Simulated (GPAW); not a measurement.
The GPAW input:

```python
import numpy as np
from ase import Atoms
from ase.dft.bandgap import bandgap
from ase.io import write
from ase.units import GPa
from gpaw import GPAW, PW, setup_paths
from gpaw.spinorbit import soc_eigenstates

setup_paths.insert(0, '.')

atoms = Atoms(['Pt', 'Pt', 'S', 'S'],
              cell=[[3.49446173, 0.0, 0.0],
                    [0.0, 3.49446173, 0.0],
                    [0.0, 0.0, 6.11629389]],
              scaled_positions=[[0.0, 0.5, 0.0],
                                [0.5, 0.0, 0.5],
                                [0.0, 0.0, 0.25],
                                [0.0, 0.0, 0.75]],
              pbc=True)

calc = GPAW(mode=PW(600),
            xc='PBEsol',
            kpts={'size': (8, 8, 5), 'gamma': True},
            occupations={'name': 'fermi-dirac', 'width': 0.05},
            nbands=39,
            convergence={'density': 1e-05, 'energy': 1e-05},
            maxiter=150,
            txt='gpaw.txt')
atoms.calc = calc
energy = atoms.get_potential_energy()
forces = atoms.get_forces()
stress = atoms.get_stress()
calc.write('gs.gpw')
write('result.traj', atoms)
print(f'Energy: {energy:.6f} eV')
print('Forces (eV/A):')
print(forces.round(4))
print('Stress (GPa):', (stress / GPa).round(3))
print('Fermi level:', round(calc.get_fermi_level(), 4), 'eV')
print(f'Gap: {bandgap(calc)[0]:.4f} eV, direct: {bandgap(calc, direct=True)[0]:.4f} eV')

path = atoms.cell.bandpath('GXMGZRAZ,XR,MA', npoints=60, eps=1e-4)
bs_calc = calc.fixed_density(kpts=path, symmetry='off', nbands=57,
                             convergence={'bands': 'CBM+6.0', 'eigenstates': 1e-6}, txt='bands.txt')
bs = bs_calc.band_structure()
bs.write('bs.json')
print(f'Gap on the path: {bandgap(bs_calc)[0]:.4f} eV')

soc = soc_eigenstates(bs_calc, theta=54.7, phi=45)
np.savetxt('soc_bands.dat', soc.eigenvalues(), fmt='%.4f')
mesh = soc_eigenstates('gs.gpw', theta=54.7, phi=45)
np.savetxt('soc_mesh.dat', mesh.eigenvalues(), fmt='%.4f')
print('Fermi level with spin-orbit coupling:', round(mesh.fermi_level, 4), 'eV')
```

System: PtS, space group P4_2/mmc, 4 atoms in the cell.

Computed with GPAW: PBEsol, PAW data sets generated in the run's folder for this functional, spin-orbit coupling, no magnetisation, 8×8×5 k mesh, 600 eV cutoff.

What will the band structure look like? The path is Γ–X–M–Γ–Z–R–A–Z|X–R|M–A.

The bands leave a gap. The gap along this path is 0.26 eV and direct: both edges lie at M. The top valence band spans 1.7 eV and the lowest conduction band 2.7 eV. The direct gaps are 1.76 eV at A, 1.75 eV at Z and 2.37 eV at R.

Spin-orbit coupling was added after a scalar SCF, so levels and gaps hold it while energy, forces, pressure and moments don't. This program's spin-orbit splittings come out too wide for heavy elements. LDA, GGA and most meta-GGA functionals understate gaps. The cell comes from a database of computed structures, and whether it is the stable form of this composition wasn't checked.

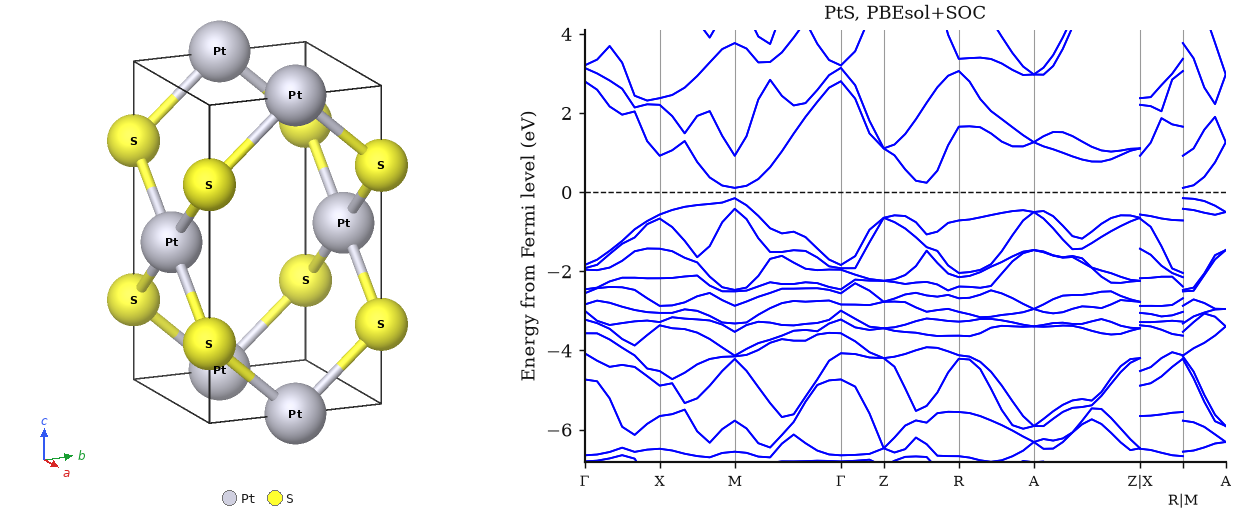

Band structure, beside the structure. Energies are counted from the Fermi level.

The PBEsol band structure behind this (4 atoms in its input) needed 5.8 min on one thread of Intel Xeon at 2.5 GHz (Skylake/Cascade Lake). The host was shared with other jobs.
